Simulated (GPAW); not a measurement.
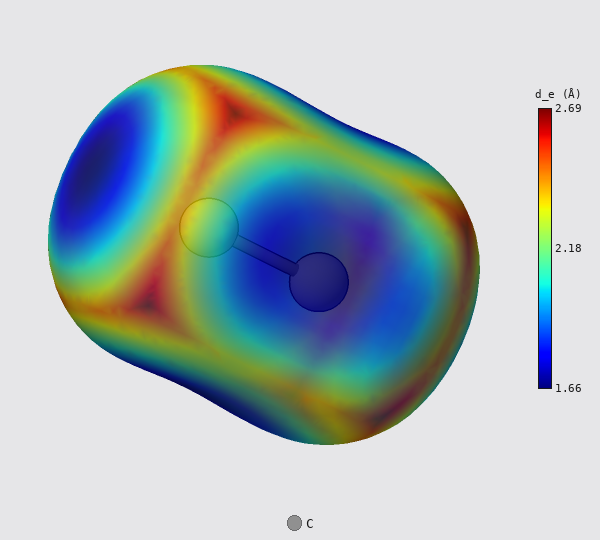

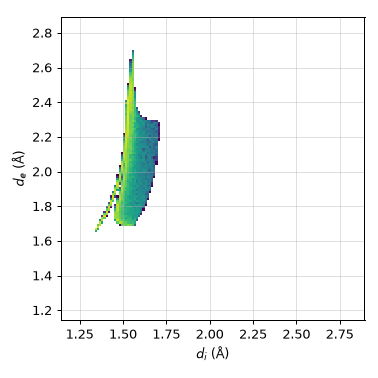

Hirshfeld surface computed for one C₂ unit (covalently bonded non-metal atoms) in BaC2 (I4/mmm, No. 139), coloured by d_e. The second picture is its fingerprint plot, coloured by area on a logarithmic scale (dark little, yellow much).

The surface is where the fragment's share of the procrystal density (the sum of the densities of spherically averaged neutral Hartree-Fock atoms) equals one half. d_i and d_e are the distances from the surface to the nearest nucleus inside and outside. From Rb on the atoms have core potentials, so only their outer electrons count.

Source of the atomic positions: a cell listed in the Materials Project, as set up for an electronic-structure calculation.

```cif
data_structure
_symmetry_space_group_name_H-M 'P 1'
_symmetry_Int_Tables_number 1
_cell_length_a 4.4070
_cell_length_b 4.4070
_cell_length_c 7.2690
_cell_angle_alpha 90.000
_cell_angle_beta 90.000
_cell_angle_gamma 90.000
_cell_volume 141.18
loop_
_atom_site_label
_atom_site_type_symbol
_atom_site_fract_x
_atom_site_fract_y
_atom_site_fract_z
_atom_site_occupancy
Ba1 Ba 0.00000 0.00000 0.00000 1
C1 C 0.00000 0.00000 0.41299 1
C2 C 0.50000 0.50000 0.08701 1
Ba2 Ba 0.50000 0.50000 0.50000 1
C3 C 0.50000 0.50000 0.91299 1
C4 C 0.00000 0.00000 0.58701 1
```

What is the shortest distance from the fragment to an atom outside it?

C–Ba, 3.00 Å.

How is the surface shared among contacts (nearest atom inside ··· nearest atom outside)?

C···Ba 99 %, C···C 1.0 %. The surface faces 6 neighbours with more than 2 % of its area each: 6 Ba.

Give the size and shape of the surface.

It encloses about 23.5 Å³, has an area of about 41 Å² and a globularity of 0.97 (1 for a sphere).

Where does the fingerprint reach closest to the origin?

The smallest d_i + d_e is about 3.0 Å, which belongs to the shortest contact, C···Ba at 3.00 Å; d_e runs from 1.66 to 2.69 Å.

Time and hardware: the PBE single point behind this (3 atoms in its input) took 69 s of wall time on one thread of Arm Neoverse V2. The host was shared with other jobs.
